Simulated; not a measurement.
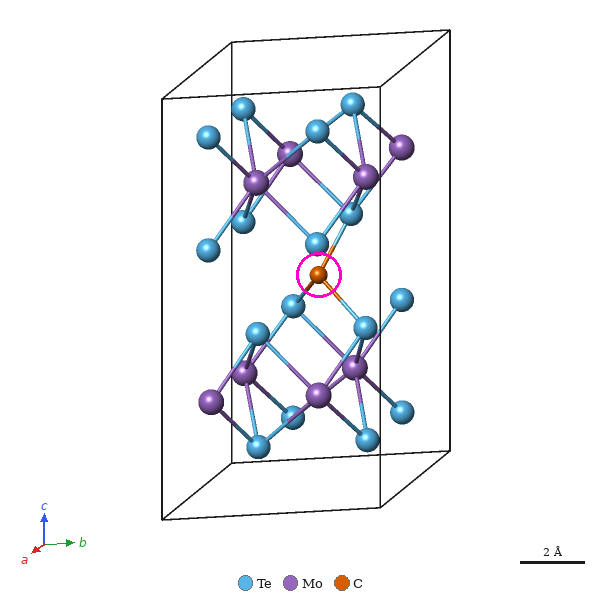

The figure gives a ball-and-stick picture of the atoms, viewed slightly off an axis. Lines trace the edges of the supercell. The host is Te2Mo, in a cell of 24 sites, and the cell carries a charge of +2. A ring marks the defect's site.

Q: Describe the defect.

A: An interstitial carbon atom. It is bonded to three Te in a trigonal pyramidal arrangement at about 2.2 to 2.3 Å.

The atoms were relaxed in the host's cell with DFT PBE+D3(BJ), scalar-relativistic, plane waves, PAW.

Cost: the PBE+D3(BJ) relaxation behind this (25 atoms in its input) took 5.8 min of wall time on 4 threads of Arm Neoverse V2, with a peak memory of 2.9 GiB. The machine was shared, and the program was a development build.
